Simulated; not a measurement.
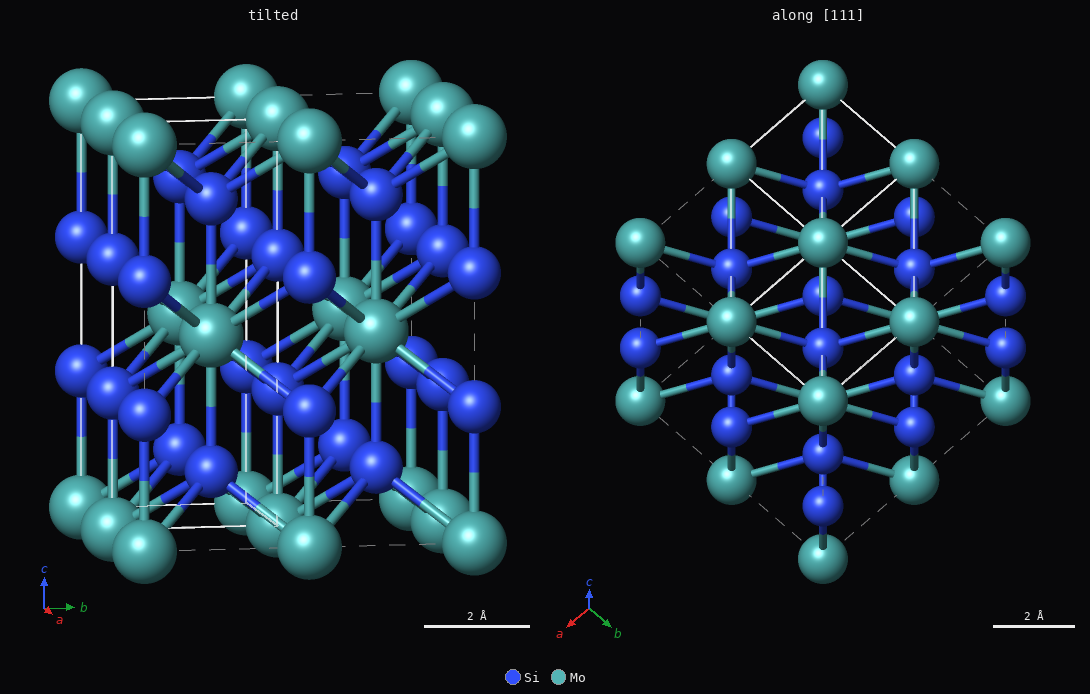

Ball-and-stick representation of a periodic structure, projected slightly off an axis and along [111]. 2×2×1 cells are drawn; the solid outline is the conventional unit cell. Cell: a = 3.202 Å, b = 3.202 Å, c = 7.819 Å, α = 90.00°, β = 90.00°, γ = 90.00°.

What does the picture show?

The formula is Si2Mo. It belongs to space group I4/mmm (No. 139) and has a body-centred tetragonal lattice. In the cell are 4 Si, 2 Mo, which makes 2 formula units. Mo is coordinated by ten Si at about 2.6 Å. Some metal-metal contacts may not be counted. The bonds build a three-dimensional framework.

The structure was taken from a structure as deposited in the Crystallography Open Database. Earlier steps of the study, as a rule a relaxation of our own, may have changed the cell and positions, so they can lie some per cent off the listed ones. An electronic-structure calculation with the program was run on it.

A run of the r2SCAN single point behind this (6 atoms in its input) needed 52 s on one thread of Intel Xeon at 2.5 GHz (Skylake/Cascade Lake), with a peak memory of 0.67 GiB. The host was shared with other jobs. The program was a development build.
